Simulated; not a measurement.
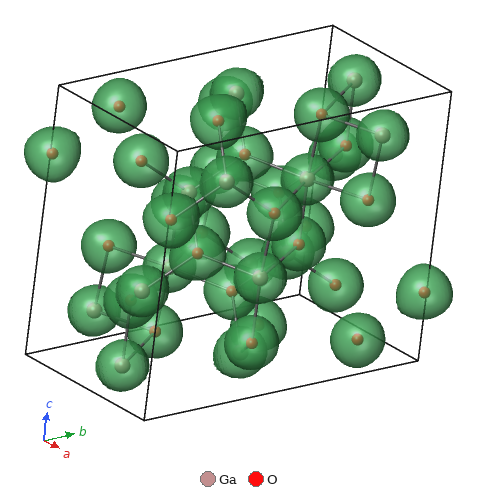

*Ga2O3. Isosurface of the valence charge density (pseudo) at 1 e/Å³ (green), seen slightly off an axis. Sticks mark near contacts.*

Space group C2/m; a cell that goes back to a database of computed crystals (as listed there, or changed since), not necessarily the ambient phase.

Computed with DFT PBEsol, scalar-relativistic, plane waves, PAW.

In a PAW calculation such maps are meaningful between the atoms, not at the nuclei.

**Which contacts does the surface bridge?**

At this value the density breaks into separate islands; it holds about 70 % of the electrons treated as valence (semicore included). It bridges none of the near contacts. It is pinched off along the sampled Ga–O (1.84 Å), Ga–O (1.94 Å), Ga–O (2.02 Å) and Ga–O (2.08 Å) contacts. On the grid the lowest density along these lines, outside the cores, is 0.83 e/Å³ (Ga–O, 1.84 Å), 0.64 e/Å³ (Ga–O, 1.94 Å), 0.56 e/Å³ (Ga–O, 2.02 Å) and 0.49 e/Å³ (Ga–O, 2.08 Å).

**Does the calculation give a band gap?**

It is gapped, with a Kohn–Sham gap of 3.2 eV on the k-point mesh, an upper bound to the gap of this method.

A run of the PBEsol single point behind this (40 atoms in its input) needed 5.7 s (wall time) on 8 threads of Arm Neoverse V2, with a peak memory of 1.9 GiB. Launch command: `dft run input.yaml --threads 8 --pin off --max-ram 16384MiB --backend cpu --events-out ev --progress --plain --runs-dir out`. The host was shared, and the program was a development build.
